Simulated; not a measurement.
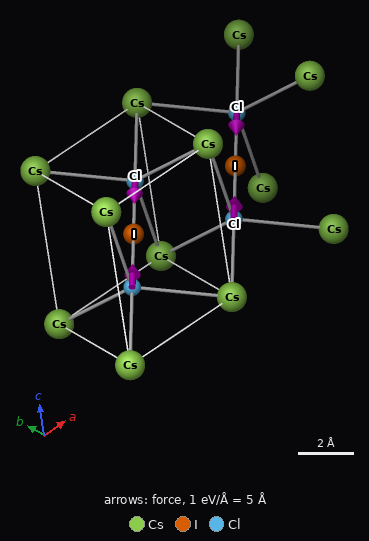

Starting geometry of a crystal of CsICl2 (built on the database structure type) with the computed forces as purple arrows. Style: ball-and-stick. Shown: the cell of the calculation, repeated 2 × 1 × 1 with one cell outlined, slightly off an axis.

These are results of an electronic-structure code, DFT, LDA, plane waves, PAW, not measurements. Settings: plane-wave cutoff 420 eV; k-point mesh 4 × 4 × 4; occupations fermi dirac; smearing width 0.02 eV; no spin polarisation; cell and atoms relaxed; force threshold 0.005 eV/Å.

What follows when this structure is relaxed?

It isn't relaxed: the largest force vector, on Cl atoms, is 0.22 eV/Å. Measured relative to the changing cell, the final displacements run against the starting forces (cosine between the two patterns −1.00). The largest moves relative to the cell, 0.091 Å, are those of Cl atoms. Cs and I stay in place. Cell: a = b = c 5.670 → 5.299 Å (−6.5 %), α 70.4° → 69.1°, β 70.4° → 69.1°, γ 70.4° → 69.1°. Volume −19.9 %. Some distances before and after: Cl–Cs 3.776 → 3.480 Å, Cl–Cs 3.799 → 3.511 Å, Cl–I 2.574 → 2.525 Å. The space group stays R-3m (No. 166). Over 3 accepted moves (4 points after the start) the energy falls by 68.1 meV per atom. The largest force component goes from 0.22 to 0.0029 eV/Å. Pressure: −2.42 GPa at the start and 0.01 GPa at the end. At 1 point the geometry stayed and the basis and grid were re-selected for the new cell (energy shift of 0.5 meV per atom at most each time).

Run time: the LDA relaxation behind this (4 atoms in its input) took 5.5 s of wall time on 2 threads of Intel Xeon 6975P-C (Granite Rapids), with a peak memory of 0.52 GiB. Launch command: `dft run input.yaml --threads 2 --pin off --max-ram 2211MiB --backend cpu --events-out ev --progress --plain --runs-dir out`. The host was shared with other jobs. The program was a development build.
